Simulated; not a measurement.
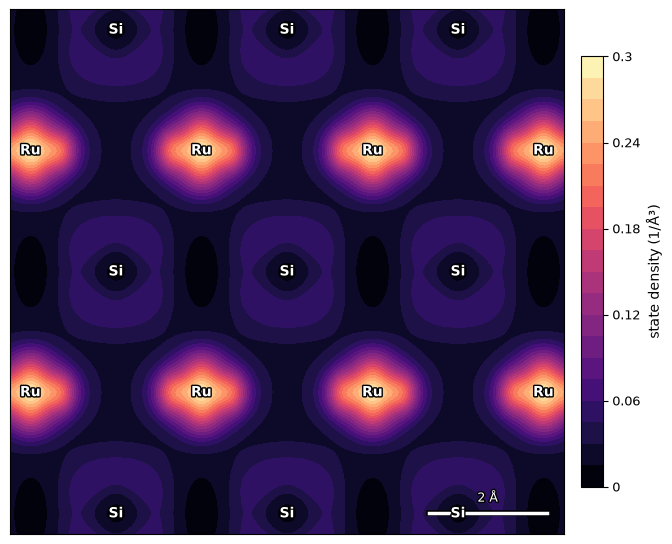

Figure. SiRu. Density of the Kohn–Sham states from −0.25 to +0.25 eV about the Fermi level (the states at the Fermi level), scaled to one electron a cell: a map on the (101̄) plane of the conventional cell.

Space group Pm-3m; the calculation finds a residual pressure of about 5 GPa at this fixed cell. The cell comes from a database of computed structures, not from a measurement.

Method: DFT PBE, scalar-relativistic, plane waves, PAW.

In a PAW calculation such maps are meaningful between the atoms, not at the nuclei.

What is the character of these states?

Answer. Projected on a minimal set of atomic orbitals (Löwdin), they are Ru 4d (50 %), Si 3s (20 %) and Si 3p (20 %).
In space (atomic cells sized by Bader volumes) the density divides as Ru about 65 % and Si about 35 %.

Run time: 3.4 s on 1 thread of Arm Neoverse N1, on a shared host, peak memory 0.29 GiB.
